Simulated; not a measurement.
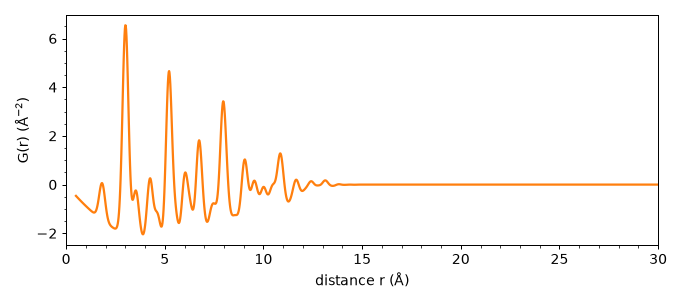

The curve is a calculated X-ray PDF: distances of the static structure, each pair weighted by the product of the atomic numbers (X-ray weights at Q = 0), broadened by Gaussians with σ = 0.15 Å, for spherical particles of Cu2O with the bulk structure: the bulk G(r) is multiplied by the envelope of a sphere of diameter D, 1 − 3r/2D + r³/2D³, with no surface relaxation. The number density is 0.0776 atoms per Å³. It is based on the input geometry of an electronic-structure calculation (not necessarily at equilibrium).

### How large are the particles?

About 15 Å (1.5 nm): the signal vanishes at r = D, fading from view somewhat earlier.

### Roughly how many atoms does one particle hold?

About 140 (number density 0.0776 Å⁻³ times πD³/6).

Timing: the calculation behind this (6 atoms in its input) took 4.1 s on 2 threads (processor not recorded). The program was a development build.
